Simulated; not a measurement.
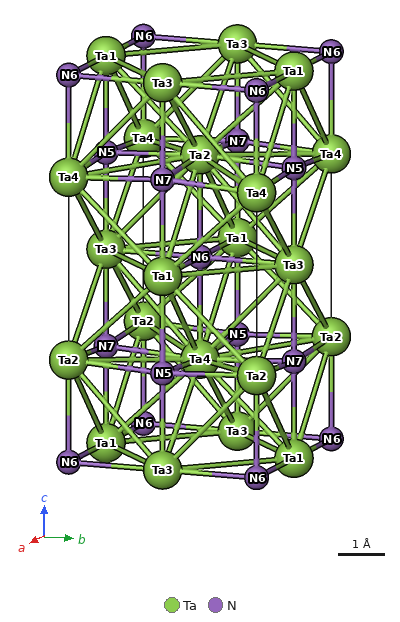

**Figure 1.** The structure as given in the input (ball-and-stick view of the cell 2 times as large as that of the calculation, set on its symmetry axes, seen slightly off an axis; atoms are numbered from 1 in the order of the input). An atom can appear more than once, as a periodic image. Near neighbours in the periodic cell (some may lie outside the picture): Ta has 4 N at 2.16 to 2.20 Å and 12 Ta at 3.00 to 3.17 Å; Ta has 5 N at 2.21 to 2.27 Å and 12 Ta at 3.00 to 3.17 Å; N has 6 Ta at 2.16 to 2.27 Å.

Single-point calculation, with input and output: Ta$_{4}$N$_{3}$

The run: single-point calculation of Ta$_{4}$N$_{3}$ (I4/mmm, 7 atoms in the cell). Method and program: DFT r2SCAN, scalar-relativistic, plane waves, PAW, no spin polarisation.

The structure derives from a Materials Project entry. Figures and captions count atoms from 1; the log counts them from 0 in places.

The input
```yaml
crystal:
  lattice:
    - [-2.203196, 2.203196, 4.310613]
    - [2.203196, -2.203196, 4.310613]
    - [2.203196, 2.203196, -4.310613]
  atoms:
    - { symbol: Ta, position: [0.0, 0.5, 0.5] }
    - { symbol: Ta, position: [0.26382, 0.26382, 0.0] }
    - { symbol: Ta, position: [0.5, 0.0, 0.5] }
    - { symbol: Ta, position: [0.73618, 0.73618, 0.0] }
    - { symbol: "N", position: [0.75, 0.25, 0.5] }
    - { symbol: "N", position: [0.0, 0.0, 0.0] }
    - { symbol: "N", position: [0.25, 0.75, 0.5] }
basis:
  ecutwfc: 500
kpoints:
  mp_grid: { grid: [6, 6, 6] }
hamiltonian:
  xc: r2scan
scf:
  occupations: { method: gaussian, width: 0.1 }
output:
  forces: true
  stress: true
  eigenvalues: true
```

Run as:
```bash
dft run input.yaml --threads 2 --pin off --max-ram 5120MiB --backend cpu --events-out ev --progress --plain --runs-dir out
```

What the program printed
```
Engine: dft, x86_64-unknown-linux-gnu
Pseudopotentials: kind: paw
Pseudopotential: Ta, paw, valence charge 13, recommended cutoff 500 eV (meta_gga), Ta.paw
Pseudopotential: N, paw, valence charge 5, recommended cutoff 500 eV (meta_gga), N.paw
Functional definition: r2SCAN
  parameter k0 = 0.174
  parameter k1 = 0.065
  parameter a1 = 4.9479
  exchange = r2scan_x(k0 = k0, k1 = k1, a1 = a1)
  correlation = r2scan_c
Crystal: 7 atoms, lattice volume = 83.696 Å³
Basis set: ecut = 500 eV, 2107 PW (Γ), exchange–correlation on 160×160×160 points (64 copies of the dense FFT grid, shifted against one another)
Bands: 41, of which v1, the nominal top of the filled ones, is band 34 counted from 1 (33 counted from 0)
Symmetry: 16 space group operations
Space group: I4/mmm (ITA 139), of the structure as read, at distance tolerance 4.4e-5 Å
k-points: 30 of 216
Non-local potential: Ta, projectors of the file, l = 0: 3, l = 1: 2, l = 2: 2, l = 3: 1
Non-local potential: N, projectors of the file, l = 0: 2, l = 1: 2, l = 2: 1
PAW form: soft (Blöchl's): semilocal exchange-correlation on the pseudo side does not see the compensation charge
PAW frozen core: Ta, regenerated for the run's functional (the file was generated under x = pbe(κ = 0.804, μ = 0.2195149727645171), c = pbe(β = 0.06672455060314922))
PAW frozen core: N, regenerated for the run's functional (the file was generated under x = pbe(κ = 0.804, μ = 0.2195149727645171), c = pbe(β = 0.06672455060314922))
PAW one-centre angular grid: Ta, 590 points (default); XC on 160 Gauss nodes
PAW one-centre angular grid: N, 302 points (default); XC on 160 Gauss nodes
Initial density: superposition of atomic densities (neutral atoms: chi_scale 0, normalization atom), corrected by the library's trained network
Initial wavefunctions: pseudopotential atomic-orbital guess
Functional: x = r2scan, c = r2scan; τ floored in thin density (d = 2e-4 eV/Å³)
SCF iter   1: F=—  HF=-40938.942565 eV  |F-HF|=—  |Δ(HF+E_count)|=         —  Δρ=1.27e-2  dr2=1.55e-1  dr2_τ=3.91e-1  ethr=1.77e-3  ⟨swp⟩=5.6  Hψ=4873  notcnv=0
preconditioner: auto → Kerker (q_TF=auto, 2.629 Å⁻¹)  [metal: Δε(μ)=0.085 eV  Ē_g=9.348 eV  σ=0.100 eV  W_gap=0.45  n_scr=30 (ndim 8)  ℏωp=24.0 eV  f_vac=0.000  D(μ)=1.73/eV (n_scr^D=10)]
SCF iter   2: F=—  HF=-40939.143085 eV  |F-HF|=—  |Δ(HF+E_count)|=   2.01e-1  Δρ=8.54e-3  dr2=5.53e-2  dr2_τ=3.40e-3  ethr=2.31e-4  ⟨swp⟩=2.0  Hψ=2151  notcnv=0  defer=67
SCF iter   3: F=—  HF=-40939.150502 eV  |F-HF|=—  |Δ(HF+E_count)|=   7.42e-3  Δρ=3.51e-3  dr2=1.42e-2  dr2_τ=3.10e-3  ethr=8.25e-5  ⟨swp⟩=2.0  Hψ=1698  notcnv=0  defer=67
SCF iter   4: F=—  HF=-40939.149674 eV  |F-HF|=—  |Δ(HF+E_count)|=   8.28e-4  Δρ=9.24e-4  dr2=1.22e-3  dr2_τ=1.47e-4  ethr=2.12e-5  ⟨swp⟩=2.0  Hψ=1636  notcnv=0  defer=67
SCF iter   5: F=—  HF=-40939.149679 eV  |F-HF|=—  |Δ(HF+E_count)|=   5.79e-6  Δρ=3.27e-4  dr2=9.78e-5  dr2_τ=4.54e-6  ethr=1.82e-6  ⟨swp⟩=2.1  Hψ=1648  notcnv=0  defer=67
SCF iter   6: F=—  HF=-40939.149693 eV  |F-HF|=—  |Δ(HF+E_count)|=   1.32e-5  Δρ=7.93e-5  dr2=4.42e-6  dr2_τ=5.04e-7  ethr=1.46e-7  ⟨swp⟩=2.0  Hψ=1962  notcnv=0  defer=67
SCF iter   7: F=—  HF=-40939.149693 eV  |F-HF|=—  |Δ(HF+E_count)|=   2.51e-7  Δρ=1.92e-5  dr2=2.78e-7  dr2_τ=2.65e-8  ethr=6.59e-9  ⟨swp⟩=2.0  Hψ=1713  notcnv=0  defer=67
SCF iter   8: F=-40939.149693 eV  HF=-40939.149693 eV  |F-HF|=1.58e-8  |Δ(HF+E_count)|=   1.09e-7  Δρ=6.52e-6  dr2=3.74e-8  dr2_τ=4.93e-9  ethr=1.49e-10  ⟨swp⟩=11.1  Hψ=5619  notcnv=0
SCF 1 converged in 8 iterations: F = -40939.149693 eV  dr2 = 3.74e-8
  greatest PAW one-centre occupation: 0.998 electrons in one spin orbital (limit 2), on the Ta atom at site 3 (counted from 0), in its partial waves of l = 0
SCF converged after 8 iterations
Free energy (F): -40939.149693 eV
Harris-Foulkes:  -40939.149693 eV  (|F-HF|=1.58e-8)
Internal energy: -40939.140982 eV  (E = F + TS)
E sigma→0 (E₀):  -40939.145337 eV
Entropy (-TS):   -0.008711 eV (-1.244 meV/atom)
Fermi energy:    20.238214 eV
--- Per-component energies (eV) ---
  E_band       = -339.142354
  E_kinetic    = 1870.256070
  E_local      = -2426.311999  (includes V_loc(G=0)·N_el)
  E_nonlocal   = 192.631104
  E_hartree    = 826.904028
  E_xc         = -1000.774619
  E_vxc        = -1146.681982  (∫ρ·V_xc dr)
  E_paw        = -34079.198647  (= ΣΔE_a)
  E_vpaw       = -541.828530  (= ΣTr[D̂ρ^β])
  E_aug_tail   = 0.000353  (compensation charges beyond the density's cutoff)
  E_vtau       = 58.984029  (kinetic-family band-sum trace: ∫τ·v_τ [+ j·A + Jᵃ·Aᵃ] dr)
  E_ewald      = -6319.533457
  E_core_change = -3.113815  (= ΣΔE_core)
  E_smearing   = -0.008711  (= −TS)
  E_closure    = -0.000000  (closes the sum)
  Σ components = -40939.149693   (vs F -40939.149693, Δ=0.00e0)
--- Forces (eV/Å), atoms counted from 1 ---
  atom   1  Ta     0.00000000     0.00000000    -0.00000000
  atom   2  Ta     0.00000000     0.00000000     0.30544247
  atom   3  Ta     0.00000000     0.00000000    -0.00000000
  atom   4  Ta     0.00000000     0.00000000    -0.30544247
  atom   5  N      0.00000000    -0.00000000     0.00000000
  atom   6  N     -0.00000000     0.00000000     0.00000000
  atom   7  N     -0.00000000     0.00000000     0.00000000
  max |Σ_I F_I| component: 1.73e-18 eV/Å
--- Stress (GPa, compression-positive) ---
       -5.671321       0.000000      -0.000000
        0.000000      -5.671321       0.000000
        0.000000      -0.000000      -4.930596
  P = ⅓ Tr σ = -5.4244 GPa (-54.244 kbar)
--- Band table (eV; the first three rows and the last of 30) ---
  k-point 0: bands = ["-50.6455", "-50.6036", "-50.1487", "-50.1152", "-16.8191", "-16.8191", "-16.7333", "-16.5060", "-16.5060", "-16.3637", "-16.3178", "-16.3178", "-16.2311", "-15.9502", "-15.6263", "-15.6263", "1.0578", "2.3972", "2.6567", "12.8100", "13.4581", "13.5161", "13.5161", "14.6014", "14.6014", "14.8227", "15.4993", "15.7521", "16.1649", "16.1649", "18.9820", "18.9820", "19.4046", "19.5104", "19.5104", "21.2476", "21.2511", "21.2511", "21.6639", "23.5456", "23.6055"]
  k-point 1: bands = ["-50.6397", "-50.6082", "-50.1451", "-50.1199", "-16.9101", "-16.7413", "-16.6534", "-16.6168", "-16.5186", "-16.4824", "-16.2375", "-16.2356", "-16.1697", "-15.9913", "-15.6964", "-15.6067", "1.4455", "2.6771", "2.8969", "12.2351", "12.3771", "13.3645", "13.5569", "13.6900", "14.1969", "14.3400", "15.0582", "15.4787", "15.5571", "17.0373", "18.7582", "19.1632", "19.3014", "19.3462", "20.6490", "21.3532", "21.4113", "22.3433", "22.5651", "22.8424", "23.7436"]
  k-point 2: bands = ["-50.6281", "-50.6175", "-50.1378", "-50.1293", "-17.0558", "-16.8249", "-16.6799", "-16.5767", "-16.4677", "-16.4339", "-16.2879", "-16.1033", "-16.0898", "-16.0826", "-15.7674", "-15.5511", "2.3240", "3.2655", "3.4165", "10.9046", "11.2521", "12.0299", "12.8974", "12.9681", "13.3489", "13.4320", "13.6681", "14.6115", "16.7834", "18.3775", "18.4065", "18.8777", "20.2021", "20.4301", "21.5868", "22.1229", "22.5181", "22.6222", "23.0097", "23.0747", "23.2273"]
  k-point 29: bands = ["-50.6411", "-50.6043", "-50.1526", "-50.1154", "-16.9048", "-16.9048", "-16.4684", "-16.4684", "-16.4447", "-16.3824", "-16.2794", "-16.2507", "-16.2507", "-16.1914", "-15.6396", "-15.6396", "1.8705", "2.0585", "2.2285", "11.9596", "13.7619", "13.9430", "13.9430", "15.0941", "15.2128", "15.2128", "15.7989", "15.7989", "15.8310", "16.0319", "16.0319", "16.6936", "17.4315", "20.9234", "20.9234", "21.9105", "22.7307", "23.0474", "23.0474", "23.3138", "23.4969"]
```

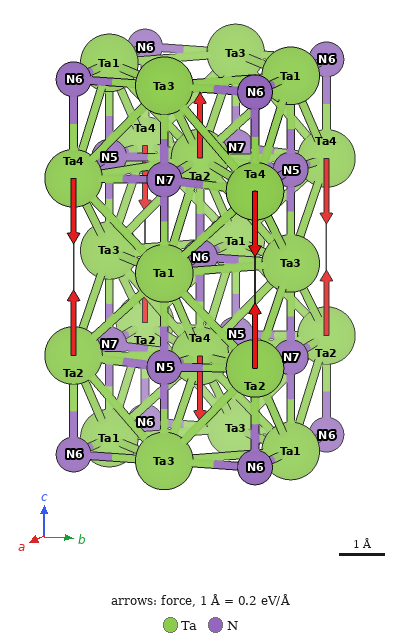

**Figure 2.** Forces on the atoms as red arrows (ball-and-stick view of the cell 2 times as large as that of the calculation, set on its symmetry axes, seen slightly off an axis; atoms are numbered from 1 in the order of the input). The largest act on Ta2, Ta4 (0.31 eV/Å). The geometry is not a stationary point of this energy.

Key numbers

```json
{"quantity": "outcome", "value": "converged"}
{"quantity": "space group (tolerance 0.01 Å)", "value": "I4/mmm (139)"}
{"quantity": "electrons treated", "value": "67"}
{"quantity": "free energy", "value": "−40939.1497 eV"}
{"quantity": "Fermi energy", "value": "20.238 eV"}
{"quantity": "gap on the k-point mesh", "value": "none (metallic)"}
{"quantity": "pressure", "value": "−5.42 GPa"}
{"quantity": "largest force (length of the vector)", "value": "0.305 eV/Å"}
{"quantity": "hardware", "value": "2 threads of Oxide Virtual Turin-like (Zen 5), 32 GiB of memory available, shared host"}
{"quantity": "wall time", "value": "10 s (CPU time 15 s)"}
{"quantity": "peak memory", "value": "0.74 GiB"}
```

Notes

Spin–orbit coupling is left out, which matters for Ta. The cell holds an odd number of electrons but the run has no spin polarisation. The cell is under a tension of 5.4 GPa at this level, so it is not at its volume of zero pressure.
